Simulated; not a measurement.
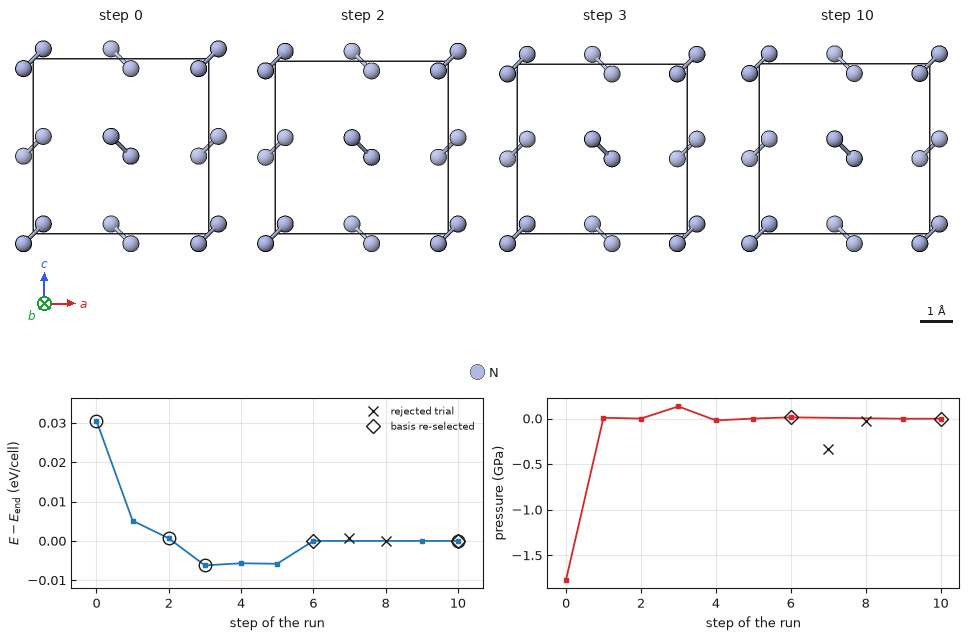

Frames of a relaxation of crystalline N (built on the database structure type), marked on the history of the run. Style: ball-and-stick. Shown: the cell of the calculation, along the b axis.

The calculation used DFT, r2SCAN+rVV10, plane waves, PAW.

Input file:
```yaml
crystal:
  lattice:
    - [5.6360736419, 0.0, 0.0]
    - [0.0, 5.6360736419, 0.0]
    - [0.0, 0.0, 5.6360736419]
  atoms:
    - { symbol: "N", position: [0.0564159592, 0.0564159592, 0.0564159592] }
    - { symbol: "N", position: [0.4435840408, 0.9435840408, 0.5564159592] }
    - { symbol: "N", position: [0.5564159592, 0.4435840408, 0.9435840408] }
    - { symbol: "N", position: [0.9435840408, 0.5564159592, 0.4435840408] }
    - { symbol: "N", position: [0.9435840408, 0.9435840408, 0.9435840408] }
    - { symbol: "N", position: [0.5564159592, 0.0564159592, 0.4435840408] }
    - { symbol: "N", position: [0.4435840408, 0.5564159592, 0.0564159592] }
    - { symbol: "N", position: [0.0564159592, 0.4435840408, 0.5564159592] }
kpoints:
  mp_grid: { grid: [4, 4, 4] }
hamiltonian:
  xc: r2scan
  dispersion: rvv10
scf:
  occupations: { method: fermi_dirac, width: 0.02 }
relax:
  f_tol: 0.005
  cell: {}
```

Launched with:
```bash
dft run input.yaml --threads 4 --pin off --max-ram 6451MiB --backend cpu --events-out ev --progress --plain --runs-dir out
```

Question: What happens along the run?

Answer: After 6 accepted moves (10 points after the start) the energy has fallen by 30.5 meV per cell of the calculation. The largest force component goes from 0.69 to 0.00029 eV/Å. The pressure goes from −1.77 to 0.00 GPa. The line search rejected the trial steps at points 7, 8 of the run, counted from 0. At 2 points the geometry stayed and the basis and grid were re-selected for the new cell (energy shift of 5.8 meV per cell of the calculation at most each time). The largest moves relative to the cell, 0.011 Å, are those of 8 atoms (N1, N2, N3, N4 and others). N5 goes along [−1 −1 −1]. The drawn cell changes as follows: a = b = c 5.636 → 5.478 Å (−2.8 %); the volume changes by −8.2 %. Among the contacts that change: N1–N5 1.101 → 1.093 Å. The space group stays Pa-3 (No. 205). Energy changes below include the shifts from bases selected anew. From step 0 to 2: volume −3.9 %, energy −29.9 meV per cell of the calculation. From step 2 to 3: volume −5.3 %, energy −6.9 meV per cell of the calculation. From step 3 to 10: volume +0.9 %, energy +6.2 meV per cell of the calculation.

The r2SCAN+rVV10 relaxation behind this (8 atoms in its input) took 22 s of wall time on 4 threads of Intel Xeon 6975P-C (Granite Rapids), with a peak memory of 1 GiB. The host was shared, and the program was a development build.
